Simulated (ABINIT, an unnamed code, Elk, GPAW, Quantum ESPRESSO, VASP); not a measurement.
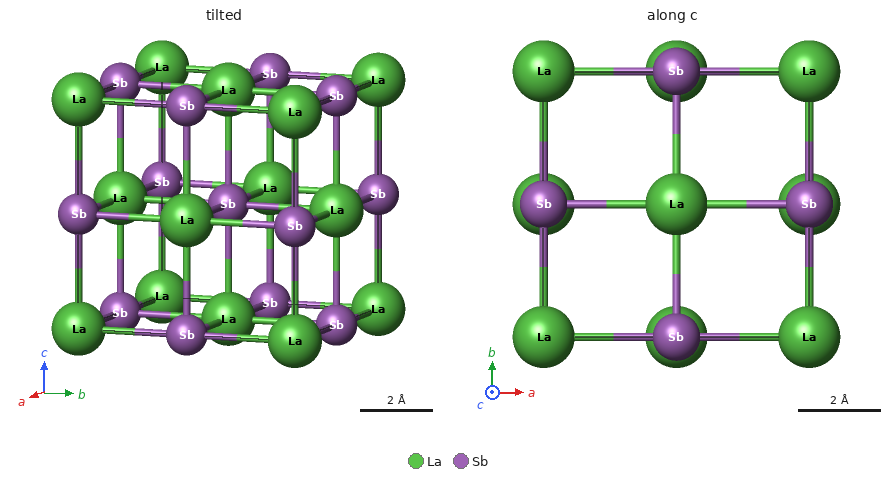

LaSb, rock salt (NaCl type), space group Fm-3m (No. 225), a = 6.490 Å, b = 6.490 Å, c = 6.490 Å, α = 90.00°, β = 90.00°, γ = 90.00° (34.17 Å³/atom). We look at a ball-and-stick model of the crystal slightly off an axis and along the c axis. Thin lines show the conventional unit cell, with boundary atoms drawn in all their periodic places. The cell is a structure as deposited in the Crystallography Open Database.

The cell was scaled uniformly, at fixed shape and fractional positions, in six programs or potential sets. Alike in all runs: functional PBE; k mesh 7 × 7 × 7 on the run's cell of 2 atoms; occupations fermi-dirac, width 0.05 eV; no spin polarisation; no spin-orbit coupling.

Energies from Elk (all-electron):

```tsv
volume (Å³/atom)	E − E(lowest point) (meV/atom)
32.120	48.71
32.803	27.92
33.487	13.26
34.170	4.15
34.853	0.00
35.537	0.31
36.220	4.73
```

Fit a third-order Birch-Murnaghan equation of state to these points.

Answer. V0 = 35.14 Å³/atom (a0 = 6.551 Å), B0 = 51.8 GPa and B0′ = 4.3. V0 lies 2.8 % above the volume of the cell as given.

The same fit in all programs:

```tsv
program	V0 (Å³/atom)	a0 (Å)	B0 (GPa)	B0′
Elk (all-electron)	35.14	6.551	51.8	4.3
GPAW (PAW data 1.2.1)	?	?	?	?
VASP (PBE potentials, release 64 La, Sb)	35.08	6.547	52.1	4.2
unnamed-code LAPW (all-electron)	35.13	6.550	52.0	4.2
ABINIT (JTH PAW PBE v2.0)	35.15	6.552	52.3	4.2
Quantum ESPRESSO (SSSP 1.3 efficiency)	35.14	6.551	52.2	4.2
```

What does GPAW (PAW data 1.2.1) give?

Answer. V0 = 35.09 Å³/atom, a0 = 6.547 Å, B0 = 52.1 GPa and B0′ = 4.2. The other rows span 35.08 to 35.15 Å³/atom and 51.8 to 52.3 GPa.

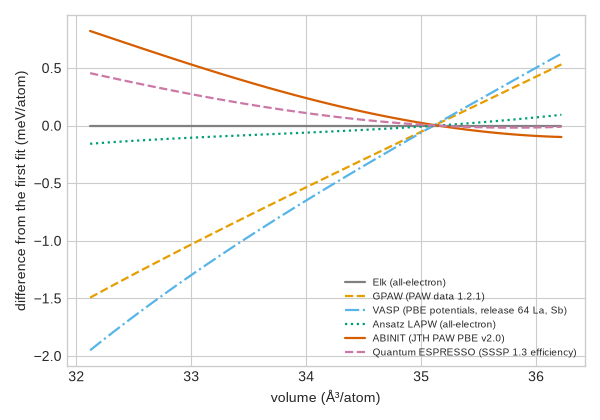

Each fitted curve, counted from its own minimum, less that of Elk (all-electron). With one functional throughout, the spread comes from potentials, basis sets and numerical settings; B0′ is uncertain by a few tenths over so narrow a range.

Notes on single rows: GPAW (PAW data 1.2.1): one-centre terms of the f shell are cut off.

Time and hardware:

- Elk: 4 threads of an Arm Neoverse V1, started by `OMP_NUM_THREADS=4 elk`.
- GPAW: 1 thread of an Intel Xeon 6975P-C (Granite Rapids), started by `OMP_NUM_THREADS=1 python run.py`.
- VASP: 1 core of an Intel Xeon Platinum 8488C (Sapphire Rapids), started by `mpirun -np 1 vasp_std > vasp.out`.
- unnamed code: 28 s of wall time on 2 threads of an Arm Neoverse V1.
- ABINIT: 1 thread of an Intel Xeon Platinum 8488C (Sapphire Rapids), started by `abinit run.abi > log 2>&1`.
- Quantum ESPRESSO: 1 thread of an Arm Neoverse V2, started by `OMP_NUM_THREADS=1 pw.x -in pw.in > pw.out`.

Time is that of a single run on a host shared with other jobs, which can slow it. The unnamed code's time covers its whole scan over volumes. A time includes anything else that the run computed. The unnamed code was a development build. Quantum ESPRESSO was version 7.5.
